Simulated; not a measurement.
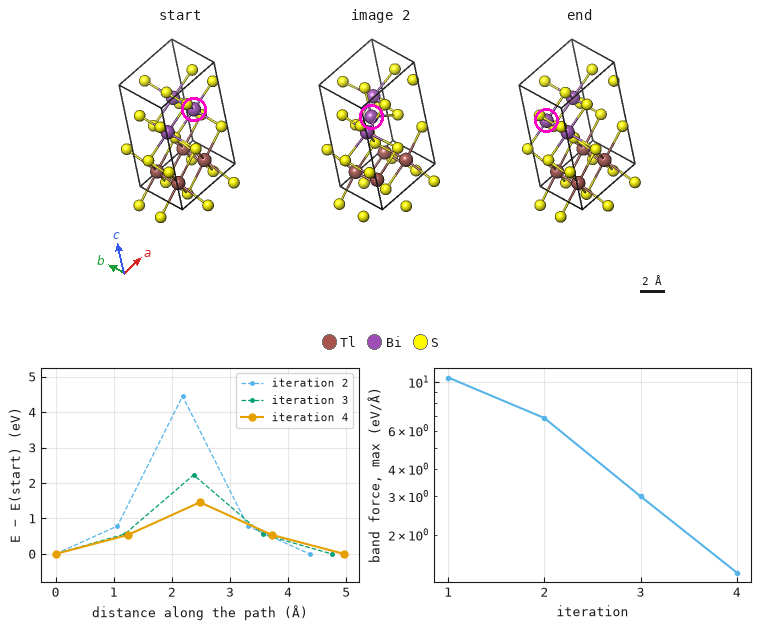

A search for the minimum-energy path of a defect cell of composition Tl4Bi3S8 (cell charge −3) with a Bi vacancy (15 atoms in the cell) by the nudged elastic band. Images are numbered from 0 (start) to 4 (end). The plot follows the band through its iterations. Style: ball-and-stick. Shown: the reduced simulation cell (origin moved), slightly off an axis. The moving atom is ringed, with any periodic copies. Lengths and directions refer to the drawn axes. Bonds to atoms that aren't drawn are left out.

These are results of an electronic-structure code, DFT PBE, scalar-relativistic, plane waves, PAW, not measurements. Set-up: plane-wave cutoff 420 eV; k-point mesh 6 × 6 × 4; Gaussian smearing 0.05 eV; 3 movable images; no climbing image; force threshold 0.05 eV/Å; iteration limit 60.

Judge this run.

The result isn't final. The run hit its time limit after 4 iterations, unconverged. The largest component of the band force went from 10 to 1.3 eV/Å. The barrier read from it is provisional: over the last two iterations the highest image moved from 4.45 eV to 1.46 eV. The first iteration put the highest image at 9.08 eV. The barrier is about 1.46 eV in both directions, with image 2 at the top; the ends have the same energy.

Limits of the set-up: the periodic images lie only 8.3 Å apart, so the values are limited by the cell's size; the cell is charged, on a uniform background, and energies carry no finite-size correction.

Cost: 33 min on 4 threads of Arm Neoverse V1 (shared host), peak memory 6.7 GiB.
